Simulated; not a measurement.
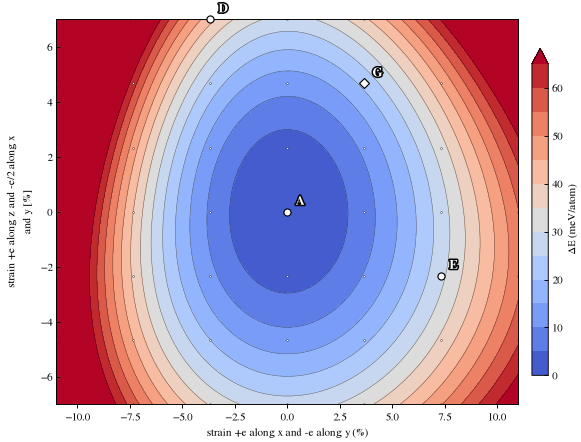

Sr (P6_3/mmc, No. 194; 2 atoms in the cell). The energy is mapped over two homogeneous strains (x along [1 0 0], y along [1 2 0], z along [0 0 1] of the conventional cell). Coordinates scanned: (1) strain +e along x and -e along y; (2) strain +e along z and -e/2 along x and y. Nothing is relaxed (fractional coordinates fixed). Grid: 7 × 7 points. Points are written as (first, second). All energies are given in meV/atom relative to the lowest grid point. These are results of DFT PBEsol, scalar-relativistic, plane waves, PAW, not measurements. Settings: cutoff 420 eV, k-mesh 12×12×8 in the order of the run's cell vectors, gaussian smearing 0.15 eV, no spin polarisation.

The picture shows filled contours, dots at the grid points, one colour for all values above the top of the scale, lettered points. Between grid points the surface is interpolated.

What kind of point is each of A, E, G: minimum, saddle, maximum or slope?

A: minimum; E: on a slope; G: on a slope. (In these two coordinates alone; a stationary point may lie a little off the grid point.)

Which space group has the cell at each letter?

A: P6_3/mmc; D: Cmcm; E: Cmcm; G: Cmcm.

Run time: the run behind this (2 atoms in its input) needed 22 min on one thread of Arm Neoverse N1. Launch command: `dft run input.yaml --threads 1 --pin off --max-ram 2048MiB --backend cpu --events-out ev --progress --plain --runs-dir out`. The host was shared, so the time is rough. The program was a development build.
